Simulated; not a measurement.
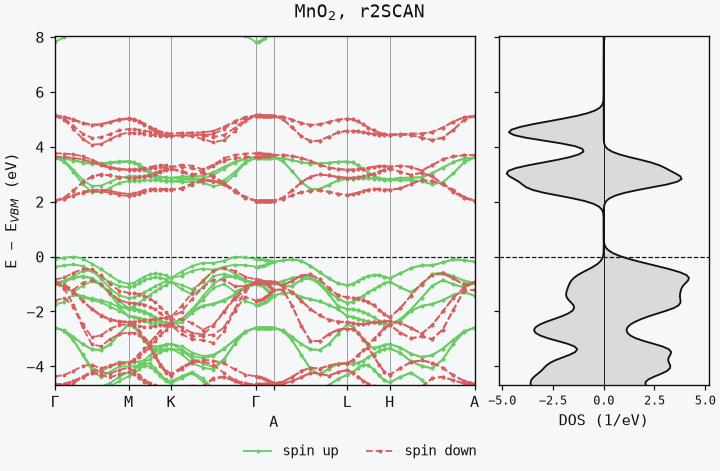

Band structure and density of states. Energies are counted from the top of the valence band. The path runs straight from each named point to the next. Spin-down states are drawn negative. The DOS curve is built from the levels of the k mesh with Gaussians 0.55 eV wide, which also blur the band edges; ripples of that width can come from the mesh.

What lattice type does the k path imply?

Answer. A hexagonal (primitive) lattice: the path Γ–M–K–Γ–A–L–H–A runs through the special points of its Brillouin zone.

Calculation on MnO₂, space group P6_3/mmc (No. 194), 6 atoms in the cell; a = 2.855 Å, c = 10.222 Å (hexagonal axes).

r2SCAN, all-electron LAPW, collinear spin, ferromagnetic start, no spin-orbit coupling, 11×11×3 k mesh.

What does the band structure say about the gap?

Answer. The material is gapped. The gap along this path is 2.04 eV and indirect, from the valence-band top between Γ and M to the conduction-band bottom at Γ; the smallest direct gap within one spin is 2.62 eV, between Γ and M. The top filled level has spin up and the bottom empty one spin down.

The run ends ferromagnetic, with 6.00 μB a cell. The magnetic state is the one that this start led to; another may lie lower. LDA, GGA and most meta-GGA functionals understate gaps. Most measured crystals of this composition in the Crystallography Open Database have another space group (No. 136).

Cost: a run of the r2SCAN band structure behind this (6 atoms in its input) needed 2.3 min (wall time) on 4 threads of Intel Xeon at 2.5 GHz (Skylake/Cascade Lake), with a peak memory of 1 GiB. The command was `dft run input.yaml --threads 4 --pin off --max-ram 14336MiB --backend cpu --events-out ev --progress --plain --runs-dir out`. The host was shared, and the program was a development build.
